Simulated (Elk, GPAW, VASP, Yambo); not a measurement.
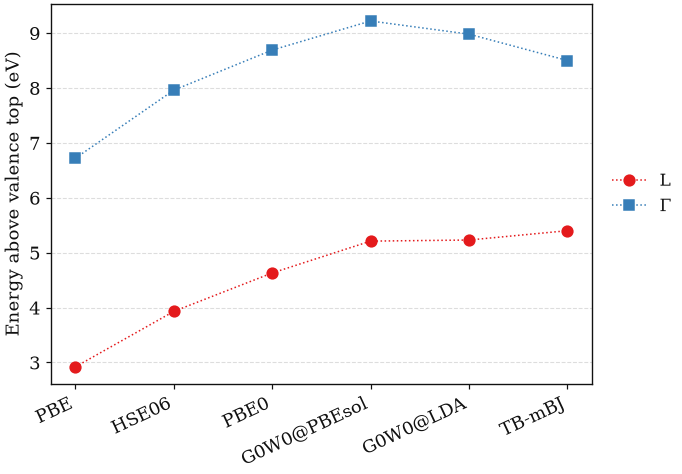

Lowest conduction level at each named k point, counted from the valence-band top at L, by several methods on one cell of rocksalt RbH, space group Fm-3m, 2 atoms in the primitive cell; cubic a = 6.037 Å. All runs are without spin-orbit coupling and carry no moments.

Question: How do the methods rank at L?

Answer: From low to high: PBE 2.92, HSE06 3.93, PBE0 4.63, G0W0@PBEsol 5.21, G0W0@LDA 5.23, TB-mBJ 5.40 eV. Too close to rank are G0W0@PBEsol against G0W0@LDA (different programs, potentials, meshes, cutoffs and GW settings).

Question: Do the methods agree on which of these conduction levels is lowest?

Answer: Yes: all put it at L.

```csv
method,program,L (eV),Γ (eV)
PBE,VASP,2.92,6.72
HSE06,VASP,3.93,7.96
PBE0,VASP,4.63,8.69
G0W0@PBEsol,Yambo,5.21,9.22
G0W0@LDA,GPAW,5.23,8.98
TB-mBJ,Elk,5.40,8.50
```

Settings. PBE: VASP PAW PBE potentials, release 64 (Rb_sv, H), 8×8×8 k mesh, 520 eV cutoff, Fermi-Dirac smearing of 0.05 eV (VASP 6.6.1). HSE06: VASP PAW PBE potentials, release 64 (Rb_sv, H), 6×6×6 k mesh, 520 eV cutoff, Gaussian smearing of 0.02 eV (VASP 6.6.1). PBE0: VASP PAW PBE potentials, release 64 (Rb_sv, H), 6×6×6 k mesh, 520 eV cutoff, Gaussian smearing of 0.02 eV (VASP 6.6.1). G0W0@PBEsol: PBEsol, PseudoDojo 0.4.1 SR PBEsol standard, 6×6×6 k mesh, 980 eV cutoff, fixed occupations (Yambo 5.3.0), G0W0 with frequency dependence of W plasmon pole, bands in the response 155, bands in the self-energy 155, cutoff of the response matrix 6 Ry and cutoff of exchange and Vxc 72 Ry. G0W0@LDA: LDA, the program's PAW data sets (release 1.2.1) made for this functional, 4×4×4 k mesh, 450 eV cutoff, Fermi-Dirac smearing of 0.001 eV (GPAW), G0W0 with response cutoff 200 eV, frequency model plasmon pole and response bands 353, extrapolated in the response cutoff. TB-mBJ: all-electron APW+lo, 8×8×8 k mesh, Fermi-Dirac smearing of 0.05 eV (Elk).

These are six of the 15 methods that were run on this cell. Runs that lie over 0.07 eV from the median of the programs for their method weren't drawn. The runs come from different programs and meshes, which adds differences of its own. HSE06 and PBE0: the PAW data sets were made with another functional. LDA, GGA and most meta-GGA functionals understate gaps. G0W0@LDA: the k mesh is coarse, so the values aren't converged. G0W0@LDA: the quasiparticle gap is taken among the few k points that were corrected. G0W0@LDA: the long-wavelength limit can be off by a per cent or two. TB-mBJ: this is a model potential without an energy functional, so only levels have meaning. The GW runs differ in bands or cutoffs. The GW values that aren't extrapolated fall short of the basis limit.

Wall time of the runs with 2 atoms in the input: GPAW, 18 min on one thread. The hosts were shared, so the times are rough.
